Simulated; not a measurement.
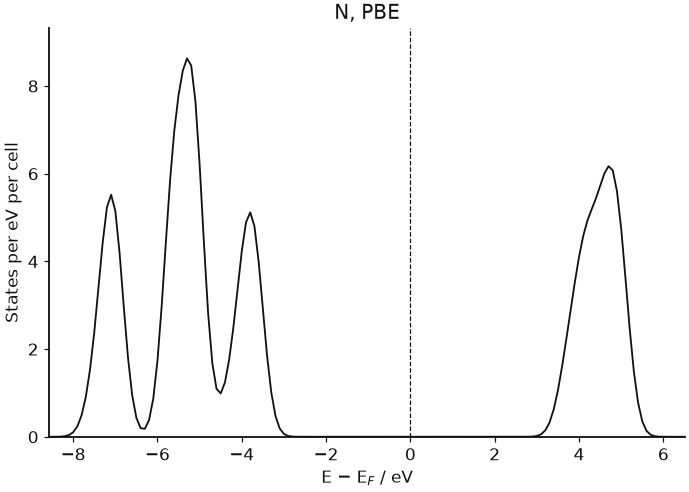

Density of states. Energies are counted from the Fermi level. The DOS curve is built from the levels of the k mesh with Gaussians 0.55 eV wide, which also blur the band edges; ripples of that width can come from the mesh.

The material is N, space group P6_3/mmc, 4 atoms in the cell, relaxed with r2SCAN+rVV10; a = 3.580 Å, c = 7.642 Å (hexagonal axes).

Level of theory: PBE, built-in PAW set, no spin polarisation, no spin-orbit coupling, 12×12×4 k mesh, 420 eV cutoff, Fermi-Dirac smearing of 0.02 eV.

Metal or insulator, going by the density of states?

There is a gap; over the k points computed it is 7.08 eV.

Where is the tallest peak of the filled states in the window?

Within the window shown, the tallest peak of the filled states lies 1.7 eV under the valence-band top, at about 8.6 states per eV and cell.

LDA, GGA and most meta-GGA functionals understate gaps. The cell comes from a database of computed structures, and whether it is the stable form of this composition wasn't checked.

Timing: the PBE band structure behind this (4 atoms in its input) took 2.9 s (wall time) on 2 threads of Arm Neoverse V1. The command was `dft run input.yaml --threads 2 --pin off --max-ram 2211MiB --backend cpu --events-out ev --progress --plain --runs-dir out`. The host was shared with other jobs. The program was a development build.
